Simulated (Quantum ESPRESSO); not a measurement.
## MoSe₂: 7 runs along one coordinate

System: MoSe₂ (P6₃/mmc, 6 atoms in the cell).
Method: Kohn-Sham DFT of a periodic cell, PBE, SSSP 1.3 efficiency PBE, no spin polarisation (Quantum ESPRESSO 7.5).

The 7 runs differ only in the geometry, by an even scaling of the cell at fixed fractional positions. The structure derives from an entry of the Crystallography Open Database.

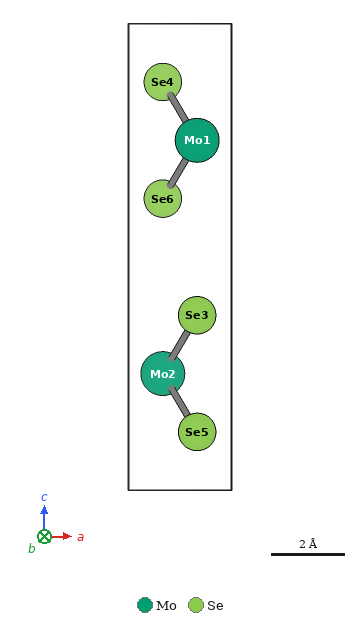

Figure 1. The structure of run 4 (ball-and-stick view of the cell of the calculation, along the b axis; atoms are numbered from 1 in the order of the input). An atom can appear more than once, as a periodic image.

## Input of run 4
```
&CONTROL
  calculation = 'scf'
  prefix = 'pwscf'
  outdir = './tmp'
  pseudo_dir = './pseudo'
  tstress = .true.
  disk_io = 'nowf'
/
&SYSTEM
  ibrav = 0
  nat = 6
  ntyp = 2
  ecutwfc = 60
  ecutrho = 440
  nbnd = 36
  occupations = 'smearing'
  smearing = 'fd'
  degauss = 0.00367493
/
&ELECTRONS
  conv_thr = 1.2d-09
  electron_maxstep = 120
  mixing_beta = 0.5
/
ATOMIC_SPECIES
Mo    95.9500 Mo_ONCV_PBE-1.0.oncvpsp.upf
Se    78.9710 Se_pbe_v1.uspp.F.UPF
CELL_PARAMETERS angstrom
   3.2880000000    0.0000000000    0.0000000000
  -1.6440000000    2.8474915276    0.0000000000
   0.0000000000    0.0000000000   12.9000000000
ATOMIC_POSITIONS crystal
Mo     0.6666666667    0.3333333333    0.7500000000
Mo     0.3333333333    0.6666666667    0.2500000000
Se     0.6666666667    0.3333333333    0.3750000000
Se     0.3333333333    0.6666666667    0.8750000000
Se     0.6666666667    0.3333333333    0.1250000000
Se     0.3333333333    0.6666666667    0.6250000000
K_POINTS automatic
9 9 2 0 0 0
```

Command:
```bash
OMP_NUM_THREADS=1 mpirun -n 2 pw.x -nk 2 -in pw.in > pw.out
```

Run 2 differs from it as follows:
```diff
-   3.2880000000    0.0000000000    0.0000000000
-  -1.6440000000    2.8474915276    0.0000000000
-   0.0000000000    0.0000000000   12.9000000000
+   3.2435621202    0.0000000000    0.0000000000
+  -1.6217810601    2.8090071948    0.0000000000
+   0.0000000000    0.0000000000   12.7256543035
```

## Results, with one run withheld

| run | volume per atom (Å³) | free energy per atom, from the lowest run given (meV) | pressure (GPa) | gap on the mesh (eV) |
| --- | --- | --- | --- | --- |
| 1 | 18.922 | 127.37 | 18.54 | 0.89 |
| 2 | 19.324 | ? | ? | ? |
| 3 | 19.727 | 53.31 | 11.11 | 0.89 |
| 4 | 20.129 | 29.35 | 7.94 | 0.89 |
| 5 | 20.532 | 12.96 | 5.08 | 0.89 |
| 6 | 20.935 | 3.40 | 2.50 | 0.88 |
| 7 | 21.337 | 0.00 | 0.18 | 0.88 |

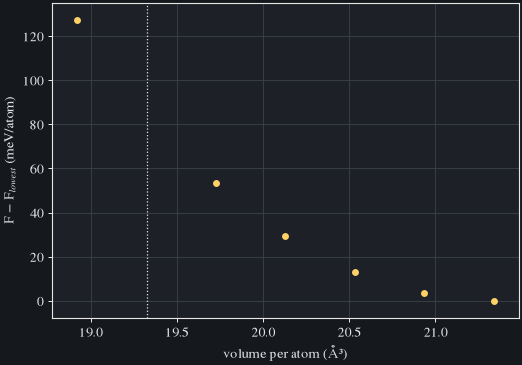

Figure 2. Free energy per atom of the runs given; the dotted line marks run 2.

Estimate the energy of run 2 from the others.

A cubic polynomial in V^(−2/3) (the Birch–Murnaghan form), fitted to the 6 runs given, misses them by at most 0.02 meV per atom. With x = V^(−2/3) − 0.13466 Å⁻², it reads F = 24.265 + 10109 x + 1.0605e+06 x² + 1.7571e+06 x³ (meV per atom). At run 2 it gives 85.71 meV per atom, and the run itself gives 85.68. The slope of the fit gives a pressure −dF/dV of 14.68 GPa there, and the run prints 14.63 GPa. The two needn't agree exactly: the fit is approximate, and the printed stress carries an error of its own. The fit has no minimum inside this range.

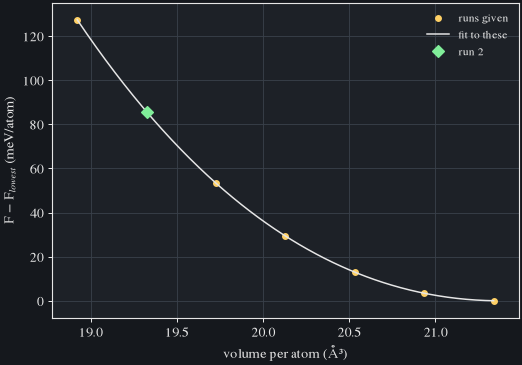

Figure 3. The fit and the withheld run.

## Some lines of the output (run 2)
```
[...]
     total energy              =    -448.74777024 Ry
     total energy              =    -448.74581701 Ry
     total energy              =    -448.95903668 Ry
     total energy              =    -448.95981188 Ry
     total energy              =    -448.95997866 Ry
     total energy              =    -448.96003261 Ry
     total energy              =    -448.96003506 Ry
     total energy              =    -448.96003546 Ry
     total energy              =    -448.96003554 Ry
     the Fermi energy is    11.8127 ev
!    total energy              =    -448.96003554 Ry
     The total energy is F=E-TS. E is the sum of the following terms:
     Computing stress (Cartesian axis) and pressure
          total   stress  (Ry/bohr**3)                   (kbar)     P=      146.32
```

Run times: 7 timed runs behind this (PBE single point; inputs of 6 atoms) needed 26 to 37 s of wall time each (median 34 s), on 2 MPI ranks of AMD EPYC 9R45 (Zen 5). The hosts were shared, so the times are rough.
